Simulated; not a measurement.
## Ti: a changed input and its effect

System: Ti (I4/mmm, 2 atoms in the cell).
Method of the first run: DFT, RPBE, plane waves, PAW, no spin polarisation.

The structure derives from an entry of the Crystallography Open Database. Text and figures count atoms from 1; the logs count them from 0 in places.

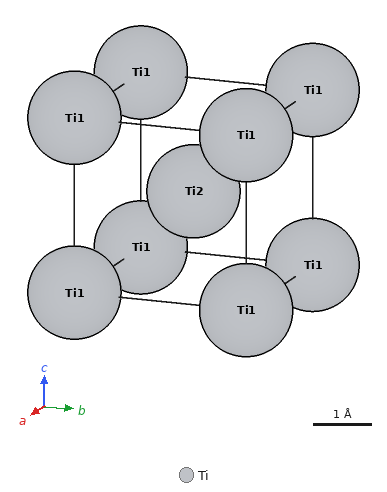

Fig. 1: The structure (spheres-only view of the cell of the calculation, seen slightly off an axis; atoms are numbered from 1 in the order of the input).

### Input, the first run
```yaml
crystal:
  lattice:
    - [3.2267029742, 0.0, 0.0]
    - [0.0, 3.2267029742, 0.0]
    - [0.0, 0.0, 3.1781298045]
  atoms:
    - { symbol: Ti, position: [0.0, 0.0, 0.0] }
    - { symbol: Ti, position: [0.5, 0.5, 0.5] }
kpoints:
  mp_grid: { grid: [16, 16, 16] }
hamiltonian:
  xc: rpbe
scf:
  occupations: { method: gaussian, width: 0.1 }
output:
  forces: true
  eigenvalues: true
  stress: true
```

Launched with:
```bash
dft run input.yaml --threads 1 --pin off --max-ram 2560MiB --backend cpu --events-out ev --progress --plain --runs-dir out
```

Hardware: 1 thread of Arm Neoverse V2, 112 GiB of memory available, shared host.

### Output, shortened to warnings, some set-up lines, iterations and results (the first run)
```
Basis set: ecut = 420 eV, 627 PW (Γ), exchange–correlation on 48×48×48 points (8 copies of the dense FFT grid, shifted against one another)
Symmetry: 32 space group operations
k-points: 405 of 4096
Initial density: superposition of atomic densities (neutral atoms: chi_scale 0, normalization atom), corrected by the library's trained network
[...]
SCF iter   1: F=—  HF=-5007.797059 eV  |F-HF|=—  |Δ(HF+E_count)|=         —  Δρ=2.47e-3  dr2=9.87e-4  ethr=1.77e-3  ⟨swp⟩=3.4  Hψ=26604  notcnv=0
SCF iter   2: F=—  HF=-5007.797014 eV  |F-HF|=—  |Δ(HF+E_count)|=   4.58e-5  Δρ=1.34e-3  dr2=2.63e-4  ethr=4.11e-6  ⟨swp⟩=1.7  Hψ=12079  notcnv=0
SCF iter   3: F=—  HF=-5007.797238 eV  |F-HF|=—  |Δ(HF+E_count)|=   2.24e-4  Δρ=8.90e-5  dr2=9.07e-7  ethr=1.10e-6  ⟨swp⟩=2.0  Hψ=8121  notcnv=0
SCF iter   4: F=—  HF=-5007.797190 eV  |F-HF|=—  |Δ(HF+E_count)|=   4.78e-5  Δρ=1.52e-5  dr2=6.77e-8  ethr=3.78e-9  ⟨swp⟩=2.0  Hψ=10370  notcnv=0
SCF iter   5: F=-5007.797190 eV  HF=-5007.797190 eV  |F-HF|=6.40e-10  |Δ(HF+E_count)|=   2.59e-8  Δρ=2.98e-6  dr2=1.49e-9  ethr=2.82e-10  ⟨swp⟩=2.9  Hψ=11132  notcnv=0
SCF iter   6: F=-5007.797190 eV  HF=-5007.797190 eV  |F-HF|=1.82e-12  |Δ(HF+E_count)|=  7.28e-12  Δρ=3.98e-7  dr2=2.33e-11  ethr=6.19e-12  ⟨swp⟩=1.7  Hψ=19332  notcnv=0
SCF 1 converged in 6 iterations: F = -5007.797190 eV  dr2 = 2.33e-11
SCF converged after 6 iterations
Free energy (F): -5007.797190 eV
Harris-Foulkes:  -5007.797190 eV  (|F-HF|=1.82e-12)
Internal energy: -5007.776295 eV  (E = F + TS)
E sigma→0 (E₀):  -5007.786742 eV
Entropy (-TS):   -0.020895 eV (-10.448 meV/atom)
Fermi energy:    14.011784 eV
--- Per-component energies (eV) ---
  E_band       = -292.219718
  E_kinetic    = 548.149907
  E_local      = -1571.340301  (includes V_loc(G=0)·N_el)
  E_nonlocal   = 14.937122
  E_hartree    = 651.597788
  E_xc         = -196.127537
  E_vxc        = -244.951563  (∫ρ·V_xc dr)
  E_paw        = -2104.395607  (= ΣΔE_a)
  E_vpaw       = -342.210544  (= ΣTr[D̂ρ^β])
  E_aug_tail   = 0.000268  (compensation charges beyond the density's cutoff)
  E_ewald      = -2350.493394
  E_core_change = -0.104540  (= ΣΔE_core)
  E_smearing   = -0.020895  (= −TS)
  E_closure    = 0.000000  (closes the sum)
  Σ components = -5007.797190   (vs F -5007.797190, Δ=0.00e0)
--- Forces (eV/Å), atoms counted from 1 ---
  atom   1  Ti     0.00000000     0.00000000     0.00000000
  atom   2  Ti     0.00000000    -0.00000000     0.00000000
  max |Σ_I F_I| component: 4.94e-29 eV/Å
--- Stress (GPa, compression-positive) ---
        8.281996       0.000000       0.000000
        0.000000       8.281996       0.000000
        0.000000       0.000000       8.015869
  P = ⅓ Tr σ = 8.1933 GPa (81.933 kbar)
```

For the second run the input was changed thus:
```diff
-    - [3.2267029742, 0.0, 0.0]
-    - [0.0, 3.2267029742, 0.0]
-    - [0.0, 0.0, 3.1781298045]
+    - [3.1759047261, 0.0, 0.0]
+    - [0.0, 3.1759047261, 0.0]
+    - [0.0, 0.0, 3.2744367683]
+  n_extra_bands: 2
```

What does this change do to the results?

With the same functional and potentials, the second run lies 1.2 meV per atom higher. The pressure goes from 8.19 to 8.45 GPa. The volume per atom goes from 16.54 to 16.51 Å³. The number of SCF iterations is the same. The plane waves at Γ go from 627 to 643.

### Output, shortened to warnings, some set-up lines, iterations and results (the second run)
```
Basis set: ecut = 420 eV, 643 PW (Γ), exchange–correlation on 48×48×48 points (8 copies of the dense FFT grid, shifted against one another)
Symmetry: 32 space group operations
k-points: 405 of 4096
Initial density: superposition of atomic densities (neutral atoms: chi_scale 0, normalization atom), corrected by the library's trained network
[...]
SCF iter   1: F=—  HF=-5007.794473 eV  |F-HF|=—  |Δ(HF+E_count)|=         —  Δρ=2.57e-3  dr2=1.10e-3  ethr=1.77e-3  ⟨swp⟩=3.1  Hψ=21270  notcnv=0
SCF iter   2: F=—  HF=-5007.794553 eV  |F-HF|=—  |Δ(HF+E_count)|=   7.98e-5  Δρ=1.38e-3  dr2=2.85e-4  ethr=4.58e-6  ⟨swp⟩=2.5  Hψ=11527  notcnv=0
SCF iter   3: F=—  HF=-5007.794771 eV  |F-HF|=—  |Δ(HF+E_count)|=   2.18e-4  Δρ=1.04e-4  dr2=1.34e-6  ethr=1.19e-6  ⟨swp⟩=2.0  Hψ=7456  notcnv=0
SCF iter   4: F=—  HF=-5007.794724 eV  |F-HF|=—  |Δ(HF+E_count)|=   4.71e-5  Δρ=1.64e-5  dr2=8.56e-8  ethr=5.58e-9  ⟨swp⟩=2.0  Hψ=10490  notcnv=0
SCF iter   5: F=-5007.794724 eV  HF=-5007.794724 eV  |F-HF|=5.27e-10  |Δ(HF+E_count)|=   1.56e-8  Δρ=3.16e-6  dr2=1.32e-9  ethr=3.57e-10  ⟨swp⟩=3.0  Hψ=10866  notcnv=0
SCF iter   6: F=-5007.794724 eV  HF=-5007.794724 eV  |F-HF|=0.00e0  |Δ(HF+E_count)|=  8.55e-11  Δρ=4.22e-7  dr2=2.54e-11  ethr=5.51e-12  ⟨swp⟩=1.0  Hψ=17816  notcnv=0
SCF 1 converged in 6 iterations: F = -5007.794724 eV  dr2 = 2.54e-11
SCF converged after 6 iterations
Free energy (F): -5007.794724 eV
Harris-Foulkes:  -5007.794724 eV  (|F-HF|=0.00e0)
Internal energy: -5007.773767 eV  (E = F + TS)
E sigma→0 (E₀):  -5007.784246 eV
Entropy (-TS):   -0.020957 eV (-10.478 meV/atom)
Fermi energy:    14.045139 eV
--- Per-component energies (eV) ---
  E_band       = -291.443429
  E_kinetic    = 548.255542
  E_local      = -1569.291321  (includes V_loc(G=0)·N_el)
  E_nonlocal   = 14.942840
  E_hartree    = 650.941244
  E_xc         = -196.161005
  E_vxc        = -244.998101  (∫ρ·V_xc dr)
  E_paw        = -2104.410209  (= ΣΔE_a)
  E_vpaw       = -342.234941  (= ΣTr[D̂ρ^β])
  E_aug_tail   = 0.000267  (compensation charges beyond the density's cutoff)
  E_ewald      = -2351.946587
  E_core_change = -0.104540  (= ΣΔE_core)
  E_smearing   = -0.020957  (= −TS)
  E_closure    = 0.000000  (closes the sum)
  Σ components = -5007.794724   (vs F -5007.794724, Δ=0.00e0)
--- Forces (eV/Å), atoms counted from 1 ---
  atom   1  Ti     0.00000000    -0.00000000     0.00000000
  atom   2  Ti     0.00000000     0.00000000     0.00000000
  max |Σ_I F_I| component: 4.66e-29 eV/Å
--- Stress (GPa, compression-positive) ---
        8.290679       0.000000       0.000000
        0.000000       8.290679       0.000000
        0.000000       0.000000       8.761279
  P = ⅓ Tr σ = 8.4475 GPa (84.475 kbar)
```

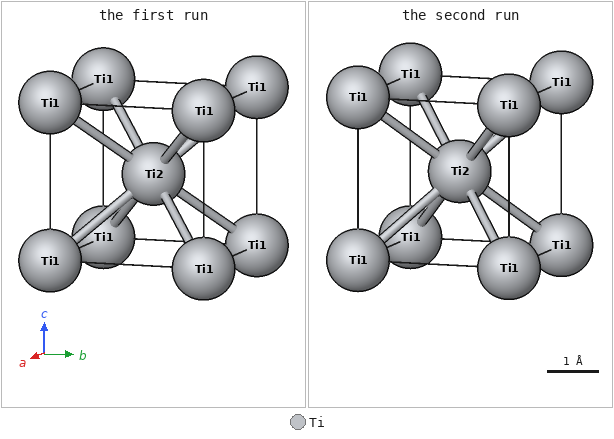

Fig. 2: The two input geometries at one scale (ball-and-stick view of the cell of the calculation, seen slightly off an axis). The atoms keep their places relative to the cell (all moves are under 0.005 Å). Cell: a = b 3.227 → 3.176 Å (−1.6 %), c 3.178 → 3.274 Å (+3.0 %). Volume −0.2 %.

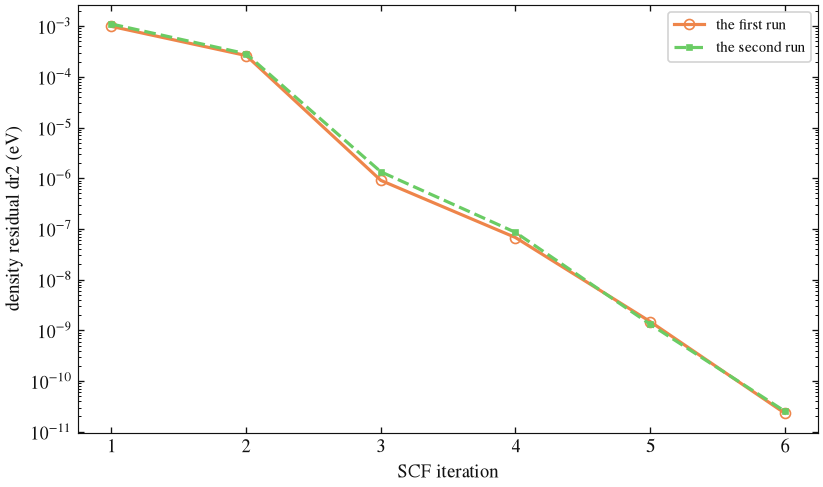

Fig. 3: Convergence of the two runs: density residual dr2 against the SCF iteration. The first run takes 6 iterations in all, and the second run takes 6.

### The two runs side by side

| quantity | the first run | the second run |
| --- | --- | --- |
| outcome | converged | converged |
| free energy per atom (eV) | −2503.8986 | −2503.8974 |
| energy per atom, smearing taken to zero (eV) | −2503.8934 | −2503.8921 |
| gap on the mesh (eV) | 0.00 | 0.00 |
| pressure (GPa) | 8.19 | 8.45 |
| volume per atom (Å³) | 16.54 | 16.51 |
| largest force (eV/Å) | 0.000 | 0.000 |
| SCF iterations | 6 | 6 |
| irreducible k-points | 405 | 405 |
| plane waves at Γ | 627 | 643 |
| wall time (shared host) | 9.1 s | 9.8 s |

For the first run: The cell is under a pressure of 8.2 GPa at this level, so it is not at its volume of zero pressure. For the second run: The cell is under a pressure of 8.4 GPa at this level, so it is not at its volume of zero pressure.
